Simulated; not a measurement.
## Energy of PtRh along an even scaling of the cell

System: PtRh (R-3m, 2 atoms in the cell).
Method: Kohn-Sham DFT of a periodic cell, PBE, all-electron LAPW, scalar-relativistic, no spin polarisation.

The 7 runs differ only in the geometry, by an even scaling of the cell at fixed fractional positions. The structure derives from a Materials Project entry.

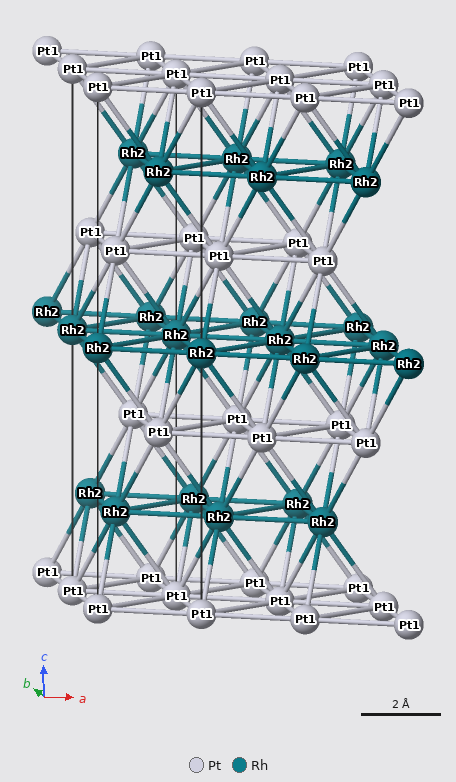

Figure 1. The structure of run 4 (ball-and-stick view of the cell 3 times as large as that of the calculation, set on its symmetry axes, repeated 3 × 2 × 1, seen slightly off an axis; atoms are numbered from 1 in the order of the input). An atom can appear more than once, as a periodic image.

### Input of run 4
```yaml
crystal:
  lattice:
    - [1.370260657, 0.7911203592, 4.4762400203]
    - [-1.370260657, 0.7911203592, 4.4762400203]
    - [0.0, -1.5822407183, 4.4762400203]
  atoms:
    - { symbol: Pt, position: [0.0, 0.0, 0.0] }
    - { symbol: Rh, position: [0.5, 0.5, 0.5] }
kpoints:
  mp_grid: { grid: [11, 11, 11] }
scf:
  occupations: { method: fermi_dirac, width: 0.05 }
hamiltonian:
  xc: pbe
  pseudopotentials: { kind: all_electron, lapw: { basis_error: 0.0005 } }
output:
  forces: true
  stress: true
  eigenvalues: true
```

Command:
```bash
dft run input.yaml --threads 1 --pin off --max-ram 3072MiB --backend cpu --events-out ev --progress --plain --runs-dir out
```

Run 2 differs from it as follows:
```diff
-    - [1.370260657, 0.7911203592, 4.4762400203]
-    - [-1.370260657, 0.7911203592, 4.4762400203]
-    - [0.0, -1.5822407183, 4.4762400203]
+    - [1.3517413509, 0.7804282328, 4.4157428743]
+    - [-1.3517413509, 0.7804282328, 4.4157428743]
+    - [0.0, -1.5608564656, 4.4157428743]
```

### Results, with one run withheld

| run | volume per atom (Å³) | free energy per atom, from the lowest run given (meV) | pressure (GPa) |
| --- | --- | --- | --- |
| 1 | 13.684 | 85.79 | 25.63 |
| 2 | 13.975 | ? | ? |
| 3 | 14.266 | 19.78 | 11.28 |
| 4 | 14.557 | 4.80 | 5.33 |
| 5 | 14.848 | 0.00 | 0.07 |
| 6 | 15.140 | 4.19 | −4.58 |
| 7 | 15.431 | 16.32 | −8.68 |

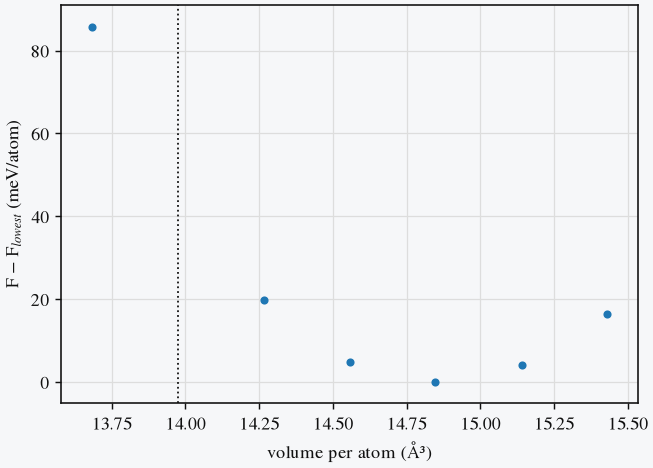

Figure 2. Free energy per atom of the runs given; the dotted line marks run 2.

What should run 2 give?

A cubic polynomial in V^(−2/3) (the Birch–Murnaghan form), fitted to the 6 runs given, misses them by at most 0.01 meV per atom. With x = V^(−2/3) − 0.16713 Å⁻², it reads F = 2.5481 + 3148.9 x + 9.7675e+05 x² + 3.8906e+06 x³ (meV per atom). At run 2 it gives 46.27 meV per atom, and the run itself gives 46.28. The slope of the fit gives a pressure −dF/dV of 18.02 GPa there, and the run prints 18.02 GPa. The fit has its minimum at 14.852 Å³ per atom, where V d²F/dV² gives 252 GPa. Cell shape and fractional positions are held, so this is the stiffness under even scaling; the relaxed bulk modulus wasn't computed.

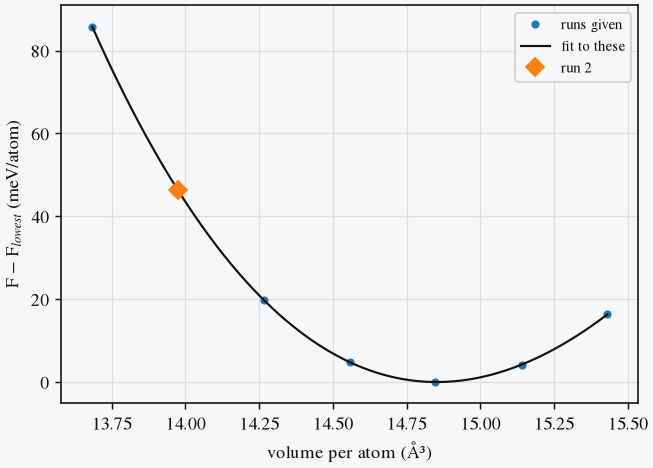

Figure 3. The fit and the withheld run.

### Output, shortened to warnings, some set-up lines, iterations and results (run 2)
```
Basis set: ecut = 308.3523913958719 eV, 337 PW (Γ), FFT grids on a1−a3, a2−a3, a3, exchange–correlation at level 2
Symmetry: 12 space group operations
k-points: 146 of 1331
Initial density: superposition of atomic densities (chi_scale 0.1, normalization cell)
[...]
SCF iter   1: F=—  HF=-631145.517286 eV  |F-HF|=—  |Δ(HF+E_count)|=         —  Δρ=4.93e-2  dr2=1.45e0  ethr=2.10e-3  ⟨swp⟩=2.0  Hψ=37886  notcnv=0
SCF iter   2: F=—  HF=-631144.898070 eV  |F-HF|=—  |Δ(HF+E_count)|=   6.19e-1  Δρ=3.67e-2  dr2=9.90e-1  ethr=2.10e-3  ⟨swp⟩=2.2  Hψ=17428  notcnv=0
SCF iter   3: F=—  HF=-631144.697000 eV  |F-HF|=—  |Δ(HF+E_count)|=   2.01e-1  Δρ=3.27e-2  dr2=1.02e0  ethr=1.43e-3  ⟨swp⟩=2.1  Hψ=17900  notcnv=0
SCF iter   4: F=—  HF=-631144.575576 eV  |F-HF|=—  |Δ(HF+E_count)|=   1.21e-1  Δρ=1.84e-2  dr2=3.14e-1  ethr=1.43e-3  ⟨swp⟩=2.0  Hψ=15947  notcnv=0
SCF iter   5: F=—  HF=-631144.535518 eV  |F-HF|=—  |Δ(HF+E_count)|=   4.01e-2  Δρ=5.27e-3  dr2=2.01e-2  ethr=2.92e-5  ⟨swp⟩=2.0  Hψ=30593  notcnv=0
SCF iter   6: F=—  HF=-631144.534540 eV  |F-HF|=—  |Δ(HF+E_count)|=         —  Δρ=3.26e-3  dr2=1.09e-2  ethr=2.92e-5  ⟨swp⟩=2.0  Hψ=17872  notcnv=0
SCF iter   7: F=—  HF=-631144.533534 eV  |F-HF|=—  |Δ(HF+E_count)|=   1.01e-3  Δρ=1.22e-3  dr2=1.50e-3  ethr=1.58e-5  ⟨swp⟩=2.0  Hψ=17264  notcnv=0
SCF iter   8: F=—  HF=-631144.533383 eV  |F-HF|=—  |Δ(HF+E_count)|=   1.52e-4  Δρ=2.59e-4  dr2=9.88e-6  ethr=2.18e-6  ⟨swp⟩=2.0  Hψ=17871  notcnv=0
SCF iter   9: F=—  HF=-631144.533385 eV  |F-HF|=—  |Δ(HF+E_count)|=   1.99e-6  Δρ=1.22e-4  dr2=9.44e-6  ethr=1.43e-8  ⟨swp⟩=2.0  Hψ=17871  notcnv=0
SCF iter  10: F=—  HF=-631144.533384 eV  |F-HF|=—  |Δ(HF+E_count)|=   2.96e-7  Δρ=6.21e-5  dr2=3.03e-6  ethr=1.37e-8  ⟨swp⟩=2.0  Hψ=17871  notcnv=0
SCF iter  11: F=-631144.533384 eV  HF=-631144.533384 eV  |F-HF|=5.36e-9  |Δ(HF+E_count)|=   3.31e-7  Δρ=1.17e-5  dr2=2.86e-8  ethr=4.39e-9  ⟨swp⟩=2.0  Hψ=17871  notcnv=0
SCF 1 converged in 11 iterations: F = -631144.533384 eV  dr2 = 2.86e-8
SCF converged after 11 iterations
Free energy (F): -631144.533384 eV
Harris-Foulkes:  -631144.533384 eV  (|F-HF|=5.36e-9)
Internal energy: -631144.501441 eV  (E = F + TS)
E sigma→0 (E₀):  -631144.517413 eV
Entropy (-TS):   -0.031943 eV (-15.971 meV/atom)
Fermi energy:    27.965746 eV
--- Per-component energies (eV) ---
  E_band       = -6042.629915
  E_kinetic    = 704518.127262
  E_xc         = -13475.975564
  E_electrostatic = -1322186.653139  (all electrons and nuclei)
  E_smearing   = -0.031943  (= −TS)
  E_closure    = 0.000000  (closes the sum)
  E_atoms      = -631131.244417  (free atoms, spherical and without spin; not in F)
  Σ components = -631144.533384   (vs F -631144.533384, Δ=0.00e0)
  Basis errors (estimates in eV, not in F): energy 9.6e-5 per atom: plane waves 7.4e-5 (3.7e-5 summed), levels above the bands 2.5e-139, relativity 3.4e-8, radial functions 2.2e-5, core shells 2.7e-7; eigenvalues (radial functions only) 6.3e-7; not estimated: angular momenta, meshes, grids; target …
--- Forces (eV/Å), atoms counted from 1 ---
  atom   1  Pt     0.00000000     0.00000000     0.00000000
  atom   2  Rh    -0.00000000    -0.00000000     0.00000000
  max |Σ_I F_I| component: 1.05e-30 eV/Å
--- Stress (GPa, compression-positive) ---
       18.165118       0.000000       0.000000
        0.000000      18.165118      -0.000000
        0.000000      -0.000000      17.716627
  P = ⅓ Tr σ = 18.0156 GPa (180.156 kbar)
```

Notes: Spin–orbit coupling is left out, which matters for Pt.

Cost: 7 timed runs behind this (PBE single point; inputs of 2 atoms) needed 39 to 44 s of wall time each (median 41 s), on one thread of Intel Xeon 6975P-C (Granite Rapids). The hosts were shared, so the times are rough. The program was a development build.
